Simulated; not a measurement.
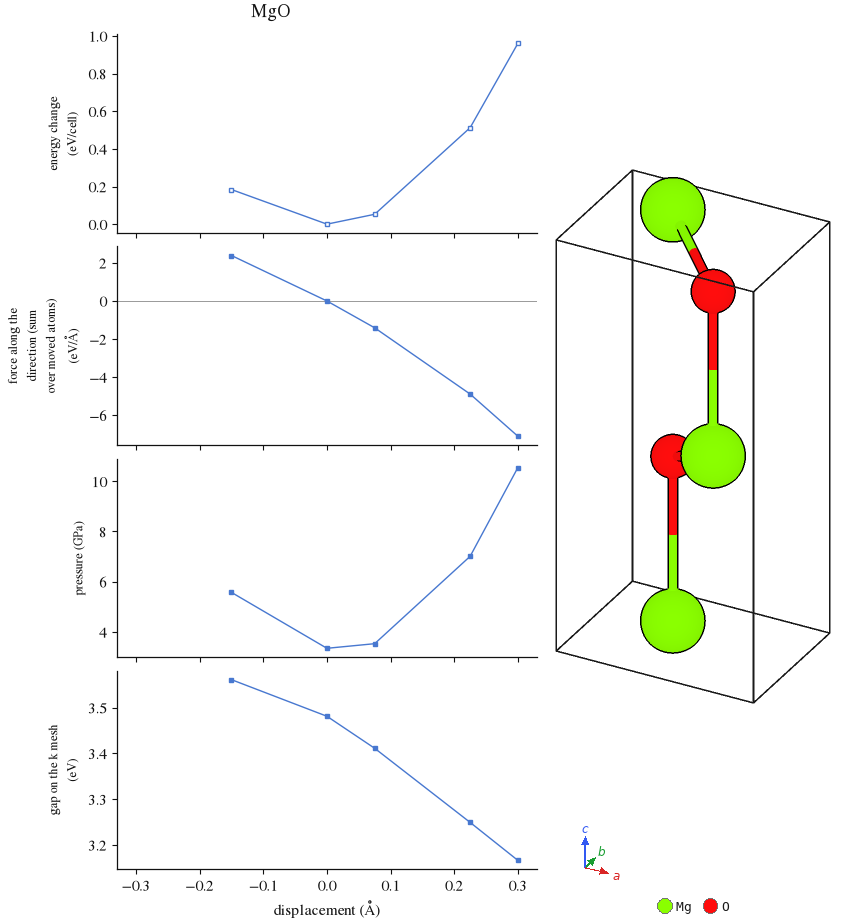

The plot gives the computed energy change, force along the direction (sum over moved atoms), pressure and gap on the k mesh against displacement for MgO, space group P6_3mc (No. 186). The cell is drawn beside the plot.

Starting cell:
```yaml
crystal:
  lattice:
    - [3.30779, 0.00000, 0.00000]
    - [-1.65389, 2.86463, 0.00000]
    - [0.00000, 0.00000, 4.98288]
  atoms:
    - { symbol: Mg, position: [0.33333, 0.66667, 0.00216] }
    - { symbol: Mg, position: [0.66667, 0.33333, 0.50216] }
    - { symbol: O, position: [0.33333, 0.66667, 0.40244] }
    - { symbol: O, position: [0.66667, 0.33333, 0.90244] }
```

How it was computed, with an electronic-structure code: all atoms of one element of a crystal moved along a line, all else fixed, by plane-wave density functional theory with PAW datasets, free energies less that of the undisturbed cell, pressure positive in compression; scalar-relativistic. Level: PBE, no spin polarisation.

```
       setting                                             value
   wave cutoff                                            420 eV
        k mesh                                             9×9×6
   occupations                                          Gaussian
smearing width                                           0.05 eV
       k shift                            (0, 0, 0) (mesh steps)
         start                                          as given
 moved element                                                 O
     direction  (0.5774, 0.5774, 0.5774) (Cartesian unit vector)
```

The points at displacement −0.300 Å and −0.225 Å are left out of the plot. What values does the calculation give there?

```csv
displacement (Å),energy change (eV/cell),force along the direction (sum over moved atoms) (eV/Å),pressure (GPa),gap on the k mesh (eV)
-0.300,0.6912,4.3,10.620,3.485
-0.225,0.4011,3.4,7.792,3.546
```

Limits of the calculation: odd k mesh can miss points on the zone edge; reference crystal is not relaxed.

Time and hardware: 7 of the runs behind this (PBE single point; inputs of 4 atoms) took 3.7 to 19 s of wall time each (median 18 s), on one thread (processor not recorded). The program was a development build.
